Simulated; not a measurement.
Al₆N₆F (charge −1): geometry relaxation (part 2 of 2)

Continued. System: Al₆N₆F (defect cell, 13 atoms in the cell, total charge −1). Method: DFT PBE, scalar-relativistic, plane waves, PAW, no spin polarisation; cutoff 420 eV, 2×2×2 k-mesh, Gaussian smearing of 0.01 eV. The structure derives from a Materials Project entry. It belongs to a series of runs on one base structure; here: F interstitial, charge -1, atoms relaxed at the host's cell.

Geometry of the input (Å; fractional positions):
```
0.0000  0.0000  -5.0180
0.0000  -5.4217  0.0000
-4.6953  2.7108  0.0000
Al 0.4932  0.3310  0.0000
Al 0.4932  -0.0000  0.3310
Al 0.4932  0.6690  0.6690
Al -0.0043  0.3246  0.3246
Al -0.0043  -0.0000  0.6754
Al -0.0043  0.6754  1.0000
N  0.1221  0.3534  0.0000
N  0.1221  0.0000  0.3534
N  0.1221  0.6466  0.6466
N  0.6026  0.3431  0.3431
N  0.6026  0.0000  0.6569
N  0.6026  0.6569  1.0000
F  0.8709  0.0000  0.0000
```

Output, continued:
```
--- Forces (eV/Å), atoms counted from 1 ---
  atom   1  Al     0.00000000    -0.00437363     0.01151727
  atom   2  Al    -0.00378768     0.00218682     0.01151727
  atom   3  Al     0.00378768     0.00218682     0.01151727
  atom   4  Al    -0.00682555    -0.00394073    -0.01165158
  atom   5  Al     0.00682555    -0.00394073    -0.01165158
  atom   6  Al    -0.00000000     0.00788146    -0.01165158
  atom   7  N      0.00000000     0.00038521    -0.00433449
  atom   8  N      0.00033360    -0.00019261    -0.00433449
  atom   9  N     -0.00033360    -0.00019261    -0.00433449
  atom  10  N     -0.00119383    -0.00068926     0.00359257
  atom  11  N      0.00119383    -0.00068926     0.00359257
  atom  12  N     -0.00000000     0.00137852     0.00359257
  atom  13  F      0.00000000    -0.00000000     0.00265948
  max |Σ_I F_I| component: 3.08e-5 eV/Å
--- Charged-cell corrections in eV (Makov–Payne, q = -1.000 e, ε = [8.294, 8.294, 9.836]) ---
  F (periodic)     = -6341.886288  (uncorrected; the corrections below are reported, never added to it)
  E_corr1          = +0.464624  (monopole, q²α_M/2ε̄L, of the cell on which ε is isotropic)
  F Makov-Payne    = -6341.421664  (F + E_corr1; no measured alignment; for a localised charge, not one spread in a band: unchecked)
  no potential alignment in this run, which stands beside a crystal: run the host's input off dft write-host-input, and read the two finished runs by dft place-levels (neither reads a slab, a wire or a sheet, whose cell leaves a vacuum)
--- Band table (eV) ---
  k-point 0: bands = ["-16.9516", "-7.1967", "-5.4608", "-5.1391", "-5.1391", "-5.0167", "-5.0167", "0.5751", "0.5751", "1.4319", "1.8402", "2.7731", "3.8621", "3.8621", "3.9145", "4.1428", "4.1428", "5.0450", "5.0450", "5.1594", "6.6656", "6.6656", "6.6763", "6.8078", "6.8078", "7.7809", "7.7809", "7.9721", "11.6287", "12.5823", "14.1049", "14.6184", "16.6609", "16.6609", "16.7434", "17.2993", "17.3088", "17.3088", "18.4334", "18.4334", "19.3276"]
  k-point 1: bands = ["-16.9455", "-6.6964", "-6.1760", "-5.6733", "-4.9900", "-4.9211", "-4.7284", "0.3845", "0.5170", "1.1798", "2.2981", "3.2698", "3.4056", "3.9625", "4.2558", "4.6060", "4.6480", "4.8824", "5.6695", "5.8669", "5.9297", "6.2202", "6.5980", "6.9091", "7.0176", "7.0866", "7.1109", "7.6894", "12.7895", "14.0259", "14.3891", "14.5175", "15.3908", "15.5802", "15.9800", "16.0771", "16.2964", "16.7808", "17.7702", "18.0701", "18.9059"]
  k-point 2: bands = ["-16.9478", "-6.8062", "-6.1045", "-5.1240", "-5.1240", "-4.9129", "-4.9129", "0.1321", "0.1321", "1.0440", "2.7124", "2.7124", "3.5983", "3.8719", "4.1241", "4.1885", "4.6756", "4.6756", "5.4955", "6.0201", "6.7511", "6.7511", "6.8389", "6.8389", "7.0892", "7.0892", "7.4580", "7.4580", "13.4793", "14.2863", "15.0668", "15.0945", "15.0945", "15.2633", "15.5921", "16.0112", "16.0112", "16.6040", "18.1166", "18.1166", "18.2476"]
  k-point 3: bands = ["-16.9422", "-5.9718", "-5.9531", "-5.8929", "-5.3667", "-5.2838", "-5.0585", "0.1581", "0.8016", "1.1717", "2.3575", "3.2750", "3.4709", "3.6523", "3.9448", "4.1896", "5.6845", "5.9168", "6.0389", "6.1755", "6.2762", "6.3075", "6.3847", "6.4212", "6.5842", "6.7084", "7.5196", "7.5820", "12.6213", "13.3994", "14.2451", "14.4269", "14.5308", "15.9846", "16.4649", "16.4883", "16.9285", "16.9852", "17.3897", "18.3860", "18.7972"]
--- Relaxed structure (4 steps of the walk, 4 accepted, 0 SCFs on fresh bases) ---
  F+E_penalty+E_count = -6341.88628792 eV   max|allowed force component| = 1.165e-2 eV/Å
  atoms:
    - { symbol: Al, position: [0.49109675702767036, 0.3329928151698011, -3.319602381765126e-19] }
    - { symbol: Al, position: [0.49109675702767036, -5.551115123125783e-17, 0.332992815169801] }
    - { symbol: Al, position: [0.49109675702767036, 0.6670071848301988, 0.6670071848301987] }
    - { symbol: Al, position: [-0.004957938101993007, 0.3224526379464587, 0.3224526379464587] }
    - { symbol: Al, position: [-0.004957938101993006, -5.551115123125783e-17, 0.6775473620535414] }
    - { symbol: Al, position: [-0.004957938101993006, 0.6775473620535415, 1.0] }
    - { symbol: N, position: [0.1220812293447408, 0.35425557228332244, -3.57904207379365e-22] }
    - { symbol: N, position: [0.1220812293447408, 0.0, 0.35425557228332244] }
    - { symbol: N, position: [0.1220812293447408, 0.6457444277166776, 0.6457444277166776] }
    - { symbol: N, position: [0.6050751093890511, 0.3442772669671946, 0.3442772669671946] }
    - { symbol: N, position: [0.6050751093890511, 5.551115123125783e-17, 0.6557227330328055] }
    - { symbol: N, position: [0.6050751093890511, 0.6557227330328054, 1.0] }
    - { symbol: F, position: [0.8717811938215922, 3.8591742792447335e-20, 1.3256126523667882e-19] }
```

Trajectory as extended XYZ (Å, eV, eV/Å), 4 frames, from step=1 to step=4:
```
13
Lattice="0.0000 0.0000 -5.0180 0.0000 -5.4217 0.0000 -4.6953 2.7108 0.0000" Properties=species:S:1:pos:R:3:forces:R:3 step=1 energy=-6341.86633
Al    0.0000   -1.7945   -2.4748    0.0000  -0.2640   0.2570
Al   -1.5541    0.8973   -2.4748   -0.2286   0.1320   0.2570
Al   -3.1412   -1.8136   -2.4748    0.2286   0.1320   0.2570
Al   -1.5240   -0.8799    0.0218    0.2366   0.1366   0.0376
Al   -3.1714    1.8310    0.0218   -0.2366   0.1366   0.0376
Al   -4.6953   -0.9511    0.0218    0.0000  -0.2732   0.0376
N     0.0000   -1.9160   -0.6126    0.0000  -0.0024  -0.0617
N    -1.6593    0.9580   -0.6126   -0.0021   0.0012  -0.0617
N    -3.0360   -1.7528   -0.6126    0.0021   0.0012  -0.0617
N    -1.6111   -0.9302   -3.0241   -0.2457  -0.1419  -0.2161
N    -3.0842    1.7806   -3.0241    0.2457  -0.1419  -0.2161
N    -4.6953   -0.8505   -3.0241    0.0000   0.2837  -0.2161
F     0.0000    0.0000   -4.3704    0.0000   0.0000  -0.0500
13
Lattice="0.0000 0.0000 -5.0180 0.0000 -5.4217 0.0000 -4.6953 2.7108 0.0000" Properties=species:S:1:pos:R:3:forces:R:3 step=2 energy=-6341.87812
Al    0.0000   -1.7976   -2.4704    0.0000  -0.1933   0.1412
Al   -1.5568    0.8988   -2.4704   -0.1674   0.0966   0.1412
Al   -3.1386   -1.8120   -2.4704    0.1674   0.0966   0.1412
Al   -1.5187   -0.8768    0.0200    0.1395   0.0806   0.0877
Al   -3.1766    1.8340    0.0200   -0.1395   0.0806   0.0877
Al   -4.6953   -0.9572    0.0200    0.0000  -0.1611   0.0877
N     0.0000   -1.9204   -0.6113    0.0000   0.0783  -0.0744
N    -1.6631    0.9602   -0.6113    0.0678  -0.0392  -0.0744
N    -3.0322   -1.7506   -0.6113   -0.0678  -0.0392  -0.0744
N    -1.6136   -0.9316   -3.0291   -0.1538  -0.0888  -0.1160
N    -3.0817    1.7792   -3.0291    0.1538  -0.0888  -0.1160
N    -4.6953   -0.8476   -3.0291    0.0000   0.1776  -0.1160
F     0.0000    0.0000   -4.3673    0.0000   0.0000  -0.1163
13
Lattice="0.0000 0.0000 -5.0180 0.0000 -5.4217 0.0000 -4.6953 2.7108 0.0000" Properties=species:S:1:pos:R:3:forces:R:3 step=3 energy=-6341.88578
Al    0.0000   -1.8048   -2.4651    0.0000   0.0063   0.0167
Al   -1.5630    0.9024   -2.4651    0.0055  -0.0032   0.0167
Al   -3.1323   -1.8084   -2.4651   -0.0055  -0.0032   0.0167
Al   -1.5140   -0.8741    0.0217   -0.0029  -0.0017   0.0573
Al   -3.1814    1.8368    0.0217    0.0029  -0.0017   0.0573
Al   -4.6953   -0.9627    0.0217    0.0000   0.0034   0.0573
N     0.0000   -1.9190   -0.6118    0.0000  -0.0170  -0.0359
N    -1.6619    0.9595   -0.6118   -0.0147   0.0085  -0.0359
N    -3.0334   -1.7513   -0.6118    0.0147   0.0085  -0.0359
N    -1.6178   -0.9340   -3.0347    0.0212   0.0122  -0.0299
N    -3.0775    1.7768   -3.0347   -0.0212   0.0122  -0.0299
N    -4.6953   -0.8428   -3.0347    0.0000  -0.0245  -0.0299
F     0.0000    0.0000   -4.3697    0.0000   0.0000  -0.0246
13
Lattice="0.0000 0.0000 -5.0180 0.0000 -5.4217 0.0000 -4.6953 2.7108 0.0000" Properties=species:S:1:pos:R:3:forces:R:3 step=4 energy=-6341.88629
Al    0.0000   -1.8054   -2.4643    0.0000  -0.0044   0.0115
Al   -1.5635    0.9027   -2.4643   -0.0038   0.0022   0.0115
Al   -3.1318   -1.8081   -2.4643    0.0038   0.0022   0.0115
Al   -1.5140   -0.8741    0.0249   -0.0068  -0.0039  -0.0117
Al   -3.1813    1.8367    0.0249    0.0068  -0.0039  -0.0117
Al   -4.6953   -0.9626    0.0249    0.0000   0.0079  -0.0117
N     0.0000   -1.9207   -0.6126    0.0000   0.0004  -0.0043
N    -1.6633    0.9603   -0.6126    0.0003  -0.0002  -0.0043
N    -3.0320   -1.7505   -0.6126   -0.0003  -0.0002  -0.0043
N    -1.6165   -0.9333   -3.0363   -0.0012  -0.0007   0.0036
N    -3.0788    1.7776   -3.0363    0.0012  -0.0007   0.0036
N    -4.6953   -0.8443   -3.0363    0.0000   0.0014   0.0036
F     0.0000    0.0000   -4.3746    0.0000   0.0000   0.0027
```

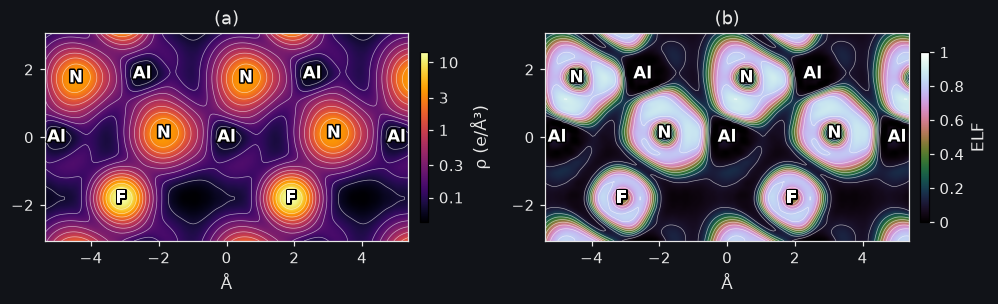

(a) valence charge density (pseudo); (b) electron localisation function on the (010) plane of the calculation cell. The plane passes through Al, N and F nuclei. Al–N (1.84 Å): ρ at the midpoint is about 0.77 e/Å³; the ELF peaks at about 0.90 between the atoms (a polar covalent bond). Away from the nuclei the density in this plane falls to 0.04 e/Å³ at its lowest. In a PAW calculation such maps are meaningful between the atoms, not at the nuclei.

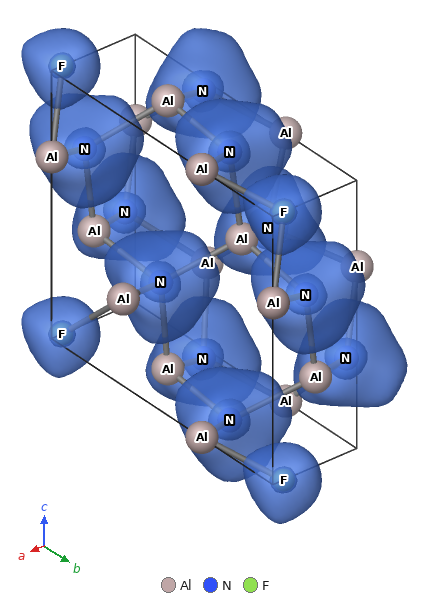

Isosurface of the electron localisation function at 0.65 (blue), seen slightly off an axis. Only the valence region is drawn (cores and ρ < 0.01 e/Å³ removed). Sticks mark near contacts. The outline is the calculation cell. Values along some short contacts: Al–N (1.84 Å): the ELF peaks at about 0.90 between the atoms (a polar covalent bond). Al–F (1.85 Å): the ELF is about 0.60 at the midpoint.

Summary:

- outcome: converged
- electrons treated: 56
- free energy: −6341.8863 eV
- Fermi energy: 9.800 eV
- gap on the k-point mesh: 3.66 eV
- final volume: 127.74 Å³
- largest force (length of the vector) at the end: 0.014 eV/Å
- wall time: 2.7 s (CPU time 8 s)
- peak memory: 0.47 GiB

Remarks:

The k-point mesh may be coarse for a cell of this size, so the results may not be converged.

Hardware used: 4 threads of Intel Xeon Platinum 8488C (Sapphire Rapids). The machine was shared with other jobs. The program was a development build.
